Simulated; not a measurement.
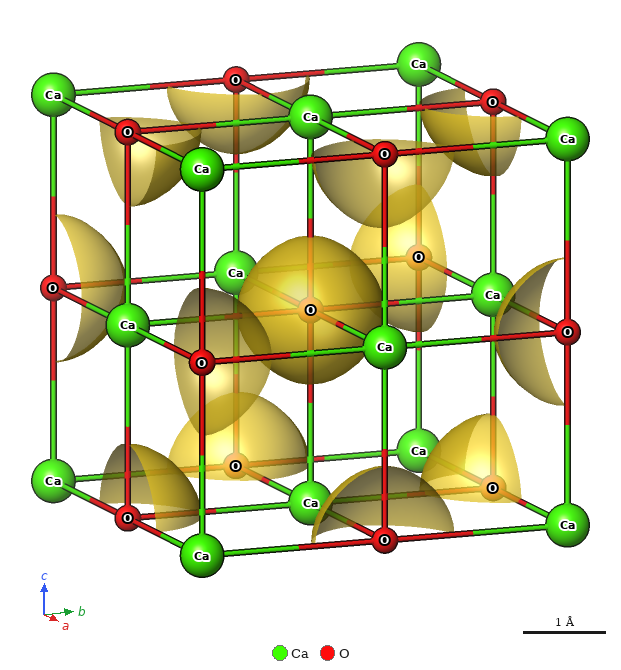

The picture shows: CaO. Bonding charge density, ρ(crystal) − Σ ρ(neutral atoms): yellow surfaces at +0.08, none at −0.08 e/Å³, in the conventional cell seen slightly off an axis (the regions close to the nuclei are left out). Cores are masked to 1.0 Å (Ca) and 0.6 Å (O).

Space group Fm-3m.

Level of theory: DFT PBE, scalar-relativistic, plane waves, PAW.

The plotted fields are those of the smooth pseudo-waves, so they aren't physical inside the PAW spheres.

The calculation's input:

```
crystal:
  lattice:
    - [0.0, 2.4065, 2.4065]
    - [2.4065, 0.0, 2.4065]
    - [2.4065, 2.4065, 0.0]
  atoms:
    - { symbol: Ca, position: [0.0, 0.0, 0.0] }
    - { symbol: O, position: [0.5, 0.5, 0.5] }
basis:
  ecutwfc: 420
  fft_grid_basis: typed
kpoints:
  mp_grid: { grid: [12, 12, 12] }
hamiltonian:
  xc: pbe
  pseudopotentials: { kind: paw }
scf:
  occupations: { method: gaussian, width: 0.05 }
output:
  forces: true
  stress: true
  eigenvalues: true
  bader: true
  write_density: true
  volumetric_format: npy
  elf: true
```

Run with:

```sh
dft run input.yaml --threads 1 --pin off --max-ram 3072MiB --backend cpu --events-out ev --progress --plain --runs-dir out
```

The picture shows the conventional cell (a = 4.81 Å, b = 4.81 Å, c = 4.81 Å, α = 90.00°, β = 90.00°, γ = 90.00°).

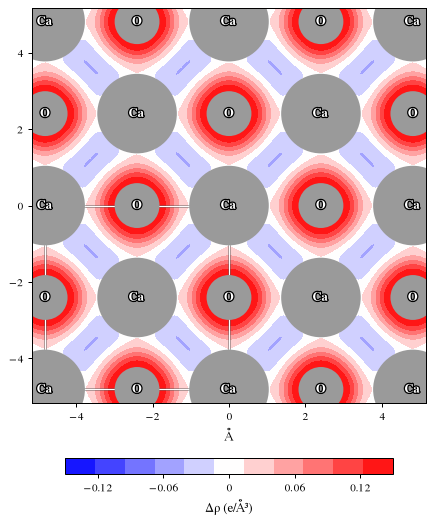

The same field as a map on the (001) plane of the conventional cell, with grey discs over the atomic cores.

### Read the map: where is density gained and where lost?

Ca–O (2.41 Å): Δρ is +0.02 e/Å³ at the midpoint (close to a masked core, so read it with care). Ca–Ca (3.40 Å): Δρ is −0.04 e/Å³ at the midpoint. Over the whole cell, outside the masked cores, the largest gain lies at the edge of the masked core of O, and the largest loss, 0.06 e/Å³, lies 2.0 Å from a calcium nucleus and 2.0 Å from an oxygen one. In all about 0.27 e an atom is rearranged against the free atoms. Bader charges: Ca +1.48 and O −1.48 e.

Cost of the run: 15 s on 1 thread of Arm Neoverse N1 (shared host), peak memory 0.28 GiB.
